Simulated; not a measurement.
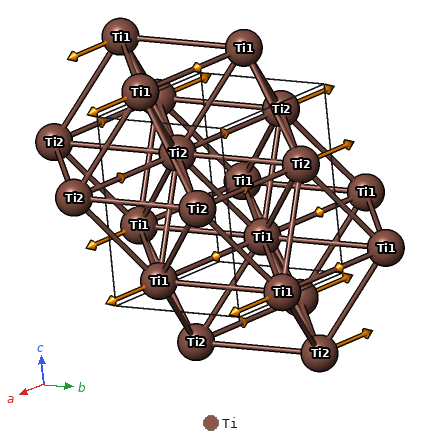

The system is Ti (P6_3/mmc, No. 194; 2 atoms in the cell); the picture shows the reference structure; orange arrows give the pattern of the mode. 
- The energy is mapped over a normal mode and a strain (zone-centre modes of the 2-atom cell of this scan) (x along [1 0 0], y along [1 2 0], z along [0 0 1] of the conventional cell).
- Coordinates scanned: (1) amplitude of mode 4 (125 cm⁻¹), largest displacement in the unstrained cell; (2) equal normal strain along x, y and z.
- Nothing is relaxed (the pattern is fixed in fractional coordinates).
- Grid: 5 × 5 points; 15 points were computed and 10 follow by symmetry.
- Points are written as (first, second).
- Energies are in meV per cell, from the lowest grid point.
- Computed with DFT PBEsol, scalar-relativistic, plane waves, PAW. Settings: cutoff 520 eV, k-mesh 18×18×10 in the order of the run's cell vectors, gaussian smearing 0.15 eV, no spin polarisation.

Its coordinates:

```xyz
2
Lattice="2.9002 0.0000 0.0000 -1.4501 2.5116 0.0000 0.0000 0.0000 4.5908" Properties=species:S:1:pos:R:3 pbc="T T T"
Ti    0.0000    1.6744    1.1477
Ti    1.4501    0.8372    3.4431
```

Range: amplitude of mode 4 (125 cm⁻¹), largest displacement in the unstrained cell from −0.234 to 0.234 Å; equal normal strain along x, y and z from −2.50 to 2.50 %.

> What landscape does the calculation give?

The lowest grid point is at (0.000 Å, 0.00 %). No other kind of well shows on this grid. The highest grid point, (−0.234 Å, 2.50 %), lies 195 meV above the lowest.

| second ↓, first → | −0.234 | −0.117 | 0.000 | 0.117 | 0.234 |
| --- | --- | --- | --- | --- | --- |
| 2.50 | 195 | 104 | 66 | 104 | 195 |
| 1.25 | 141 | 54 | 17 | 54 | 141 |
| 0.00 | 116 | 35 | 0 | 35 | 116 |
| −1.25 | 125 | 51 | 18 | 51 | 125 |
| −2.50 | 169 | 104 | 75 | 104 | 169 |

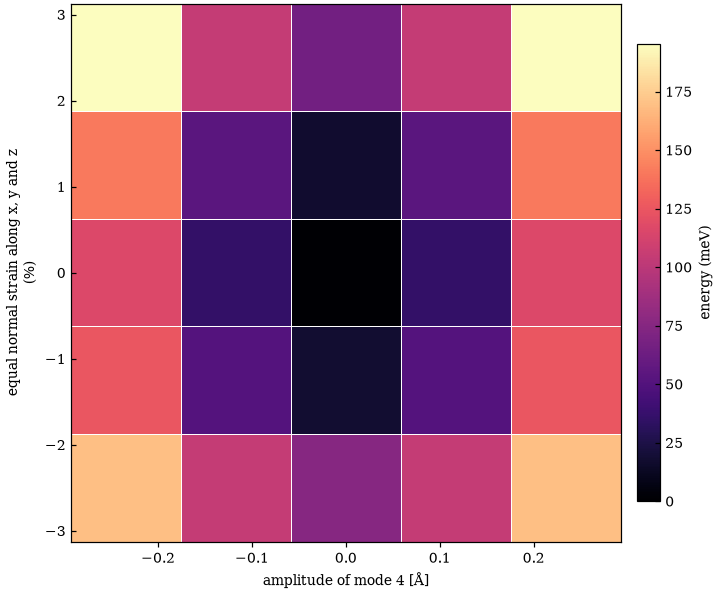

In the figure: one coloured cell a grid point.

The whole map (15 points run) took 11 min on 1 thread of Arm Neoverse N1, with other jobs on the host.

PAW datasets: the set soft_1.
